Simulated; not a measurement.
System: Al₂Cu, space group I4/mcm (No. 140).

The given structure:
```yaml
crystal:
  lattice:
    - [-2.99655, 2.99655, 2.41392]
    - [2.99655, -2.99655, 2.41392]
    - [2.99655, 2.99655, -2.41392]
  atoms:
    - { symbol: Al, position: [0.15932, 0.65932, 0.81864] }
    - { symbol: Al, position: [0.65932, 0.84068, 0.50000] }
    - { symbol: Al, position: [0.84068, 0.34068, 0.18136] }
    - { symbol: Al, position: [0.34068, 0.15932, 0.50000] }
    - { symbol: Cu, position: [0.75000, 0.75000, 0.00000] }
    - { symbol: Cu, position: [0.25000, 0.25000, 0.00000] }
```

Calculation: homogeneous strain of a crystal along one Voigt pattern with engineering shear, fractional coordinates fixed, by plane-wave density functional theory with PAW datasets, free energies less that of the undisturbed cell; scalar-relativistic. Level: PBEsol, no spin polarisation.

wave cutoff 420 eV; k mesh 12×12×12; occupations Gaussian; smearing width 0.15 eV; k shift (0, 0, 0) (mesh steps); start relaxed; strain pattern (0, 1, 0, 0, 0, 0) (xx yy zz yz xz xy with engineering shear).

Predict the energy change and tensile stress summed over the strain pattern against strain. The strain takes the values −0.04, −0.02, 0.00, 0.01, 0.03, 0.04.

The energy rises on both sides of the starting structure, which is therefore the lowest of these points. The energy change is 16.02 meV/atom at strain −0.04 and 12.58 meV/atom at 0.04; the lowest computed point is at strain 0.00 (0.00 meV/atom), and no other minimum shows among the points. The tensile stress summed over the strain pattern rises from −9.0 GPa at strain −0.04 to 7.0 GPa at 0.04, and changes sign near 0.00.

| strain | energy change (meV/atom) | tensile stress summed over the strain pattern (GPa) |
| --- | --- | --- |
| −0.04 | 16.02 | −9.0 |
| −0.02 | 4.03 | −4.3 |
| 0.00 | 0.00 | −0.2 |
| 0.01 | 0.67 | 1.7 |
| 0.03 | 7.02 | 5.3 |
| 0.04 | 12.58 | 7.0 |

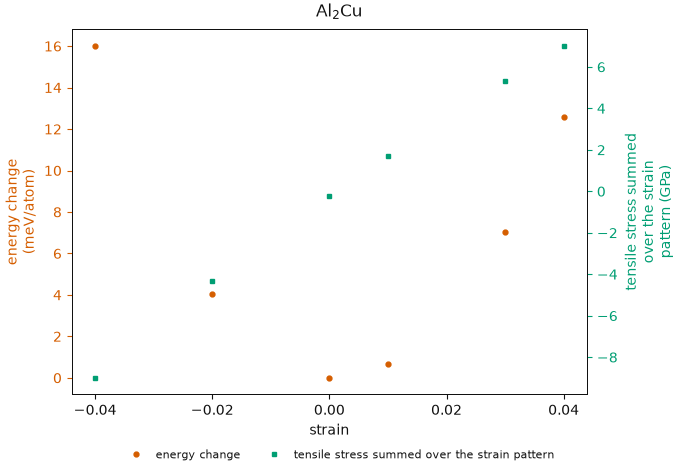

Cost: 6 of the runs behind this (PBEsol single point; inputs of 6 atoms) took 15 to 64 s of wall time each (median 53 s), on 1 to 2 threads of Arm Neoverse V1 or Intel Xeon Platinum 8259CL (Skylake/Cascade Lake). Launch command of the longest: `dft run input.yaml --threads 1 --pin off --max-ram 2560MiB --backend cpu --events-out ev --progress --plain --runs-dir out`. The hosts were shared with other jobs. The program was a development build.
